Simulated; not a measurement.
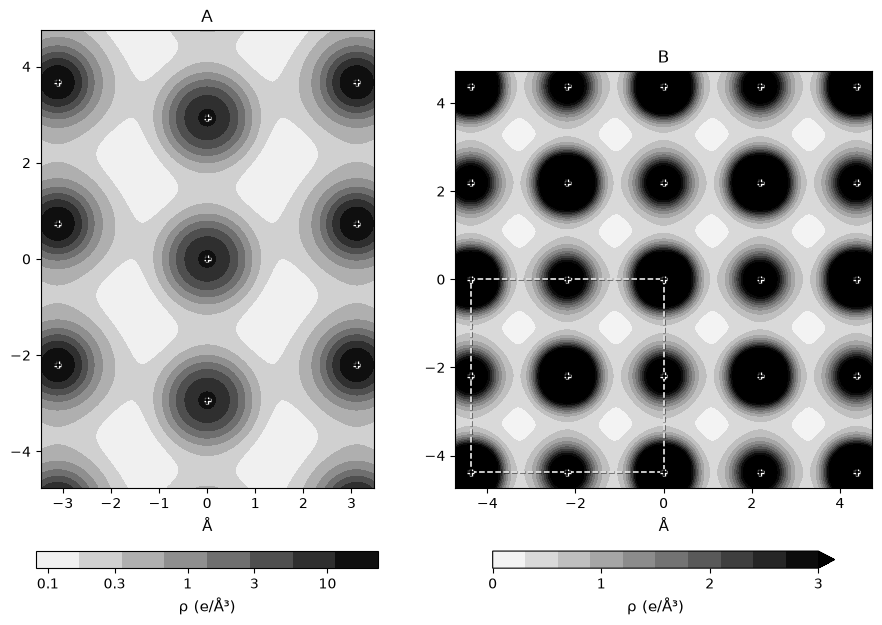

The valence charge density (pseudo) of 2 systems, each on a plane through atoms (crosses mark nuclei in the plane).

Method: DFT PBEsol, scalar-relativistic, plane waves, PAW.

System 1: InSb, the (010) plane of the conventional cell. Space group I-4m2; a cell that goes back to a database of computed crystals (as listed there, or changed since), not necessarily the ambient phase.

```xyz
4
Lattice="6.2173 0.0000 0.0000 0.0000 -6.2173 0.0000 0.0000 0.0000 -2.9367" Properties=species:S:1:pos:R:3 pbc="T T T"
In    0.0000   -3.1087   -0.7342
In    3.1087    0.0000   -2.2025
Sb    3.1087   -3.1087   -1.4683
Sb    0.0000    0.0000    0.0000
```

System 2: NbN, the (010) plane of the conventional cell. Space group Fm-3m.

```yaml
crystal:
  lattice:
    - [4.38050, 0.00000, 0.00000]
    - [0.00000, 4.38050, 0.00000]
    - [0.00000, 0.00000, 4.38050]
  atoms:
    - { symbol: Nb, position: [0.50000, 0.00000, 0.00000] }
    - { symbol: Nb, position: [0.00000, 0.50000, 0.00000] }
    - { symbol: Nb, position: [0.00000, 0.00000, 0.50000] }
    - { symbol: Nb, position: [0.50000, 0.50000, 0.50000] }
    - { symbol: N, position: [0.00000, 0.00000, 0.00000] }
    - { symbol: N, position: [0.50000, 0.50000, 0.00000] }
    - { symbol: N, position: [0.50000, 0.00000, 0.50000] }
    - { symbol: N, position: [0.00000, 0.50000, 0.50000] }
```

Match each panel to its system.

Panel A is system 1, InSb: the plane holds In and Sb. In–In (2.94 Å): ρ at the midpoint is about 0.23 e/Å³. Panel B is system 2, NbN: the plane holds Nb and N. Nb–N (2.19 Å): ρ at the midpoint is about 0.56 e/Å³.

Wall-clock times with 2 atoms in the input: PBEsol cell relaxation, 14 s on one thread of Arm Neoverse V1; PBEsol single point, 1.8 min on one thread of AMD EPYC (Zen 3). Launch command of the longer: `dft run input.yaml --threads 1 --pin off --max-ram 2560MiB --backend cpu --events-out ev --progress --plain --runs-dir out`. The times give a sense of scale, and aren't a controlled comparison. The hosts were shared with other jobs. The program was a development build.
